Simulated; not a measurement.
SiC

Input

```
crystal:
  lattice:
    - [0.0, 2.20661, 2.23922]
    - [2.20661, 0.0, 2.23922]
    - [2.20661, 2.20661, 0.0]
  atoms:
    - { symbol: Si, position: [0.0, 0.0, 0.0] }
    - { symbol: C, position: [0.75, 0.75, 0.75] }
basis:
  ecutwfc: 420
kpoints:
  mp_grid: { grid: [12, 12, 12] }
hamiltonian:
  xc: pbe
scf:
  occupations: { method: gaussian, width: 0.05 }
output:
  forces: true
  stress: true
  eigenvalues: true
  write_density: true
  write_potential: true
  elf: true
  volumetric_format: npy
```

Run with:

```sh
dft run input.yaml --threads 1 --pin off --max-ram 2560MiB --backend cpu --events-out ev --progress --plain --runs-dir out
```

Below, planes, directions and counts refer to the conventional cell (a = 3.12 Å, b = 3.12 Å, c = 4.48 Å, α = 90.00°, β = 90.00°, γ = 90.00°).

Space group I-4m2; changed on purpose from its base cell (strain +0.015 along x and y, +0.030 along z, atoms carried along); computed pressure about −7 GPa in this cell.

These are results of DFT PBE, scalar-relativistic, plane waves, PAW, not measurements.

The density is the valence pseudo-density of a PAW calculation; it isn't the true density close to the nuclei.

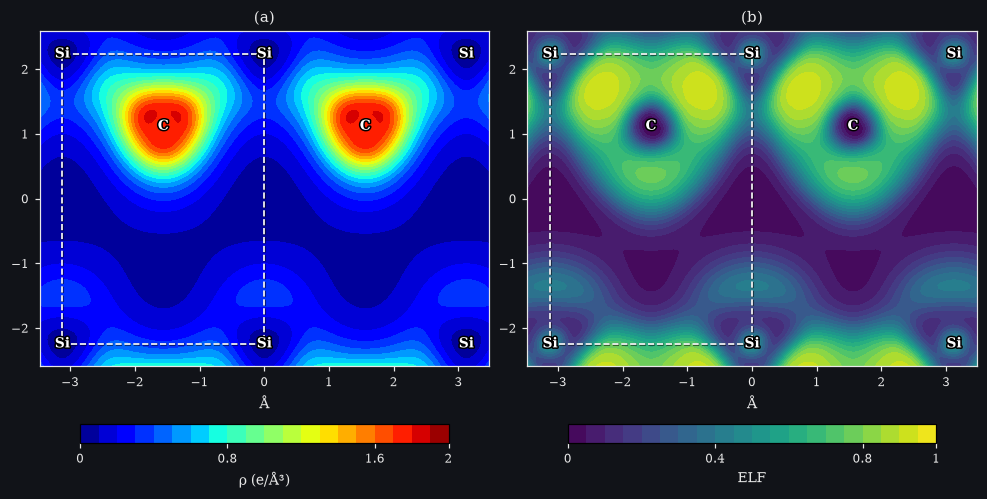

Figure 1. (a) valence charge density (pseudo); (b) ELF on the (010) plane of the conventional cell.

> Read the bonding off the picture.

The section cuts through Si and C sites.
Si–C (1.92 Å): the density is about 0.84 e/Å³ at the midpoint; the ELF peaks at about 0.95 between the atoms; a shared electron pair.
Between the atoms the lowest density in this plane is 0.05 e/Å³.

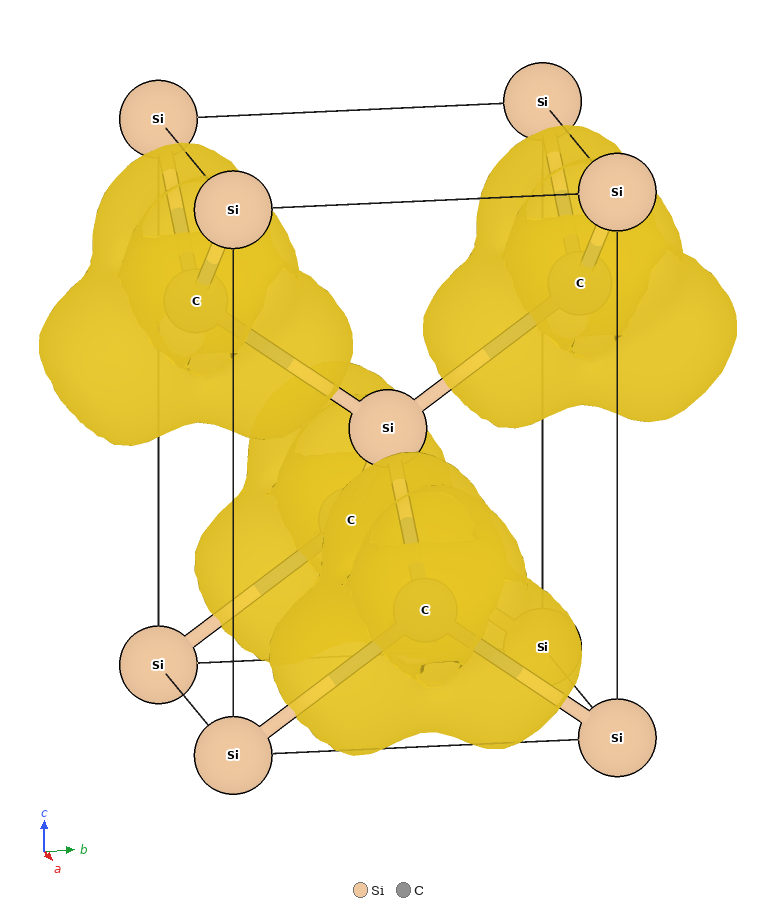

Figure 2. Isosurface of the ELF at 0.7 (yellow), seen at an oblique angle. Only the valence region is drawn (cores and ρ < 0.01 e/Å³ removed). Sticks mark near contacts.

> Where are the electrons localised?

At this value the surface marks out two regions on C in which the atom's valence shell and bonds are merged, counted in one cell of 4 atoms. Any copies at cell faces, edges or corners count once.

> Does the calculation give a band gap?

It is gapped, with a Kohn–Sham gap of 1.3 eV on the k-point mesh, an upper bound to the gap of this method.

The PBE single point behind this (2 atoms in its input) took 4.5 s on one thread of Arm Neoverse V1, with a peak memory of 0.31 GiB. The host was shared with other jobs. The program was a development build.
